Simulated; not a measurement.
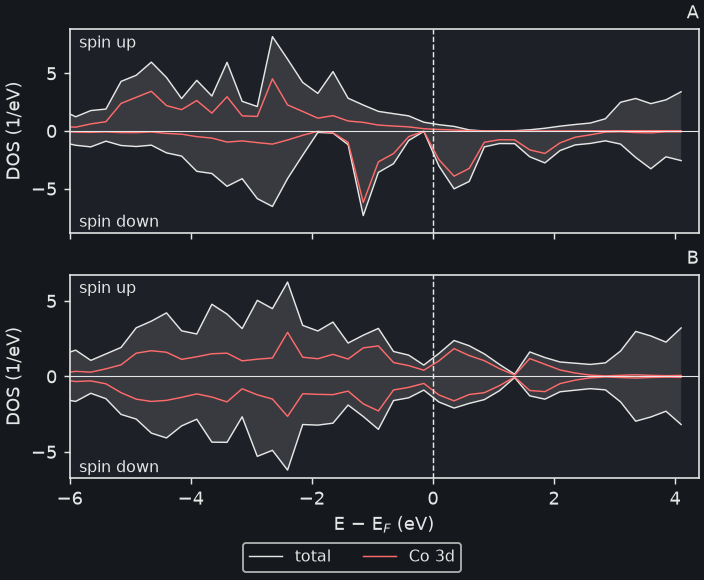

Spin-resolved densities of states of BaCoS$_{2}$, space group P2/c (No. 13), 8 atoms in the cell, in two magnetic states on the same cell (spin down negative; each from its own Fermi level). Level of theory: DFT with r2SCAN, PAW plane waves, spin-polarised, 6×2×4 k mesh, 500 eV cutoff.

Q: Which panel is which state: ferromagnetic and antiferromagnetic?

A: A is ferromagnetic (net moment 5.4 μB, local moments 5.5 μB in all, metal); B is antiferromagnetic (net moment 0.0 μB, local moments 5.1 μB in all, metal). Unequal spin channels mark a net moment; equal ones mean that moments cancel or are absent.

Q: Which of these states is lowest in energy?

A: The two lowest lie within 1 meV an atom, the antiferromagnetic one lower, which is too close to call at this level.

Of two timed runs behind this (inputs of 8 atoms), the shorter took 9.4 min of wall time and the longer 9.5 min, on one thread (processor not recorded). The program was a development build.
